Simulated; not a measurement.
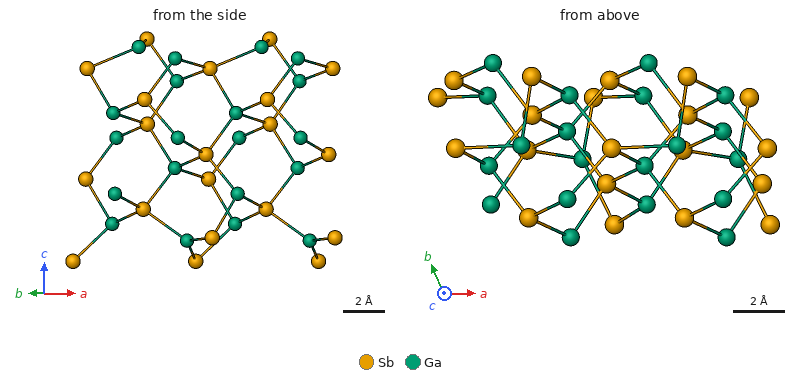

A ball-and-stick picture of a periodic slab, seen from the side and from above. The surface normal points up in side views; the vacuum is left out. 2×1 cells are drawn in the plane, with atoms at the edges repeated.

The cell holds 9 Ga, 9 Sb. The slab was cut from bulk GaSb (F-43m).

**What is the slab's thickness, atom centre to atom centre?**

About 11 Å from the lowest to the highest atom.

**Give the Miller indices of the face.**

(2 1 0).

Calculation details: DFT PBEsol, scalar-relativistic, plane waves, PAW; an energy cutoff of 420 eV, Brillouin-zone sampling on a 6×5×1 mesh, Gaussian smearing of 0.1 eV, no spin polarisation.

**What is the work function on either side?**

4.72 eV at the top and 4.53 eV at the bottom.

The structure comes from a structure based on an entry of the Crystallography Open Database, from which, or from its relaxed cell, a slab was cut. The atoms were relaxed in a fixed cell with DFT PBEsol, scalar-relativistic, plane waves, PAW.

Timing: the PBEsol relaxation behind this (18 atoms in its input) took 22 min (wall time) on 2 threads of Intel Xeon 6975P-C (Granite Rapids), with a peak memory of 3.3 GiB. The host was shared, so the time is rough. The program was a development build.
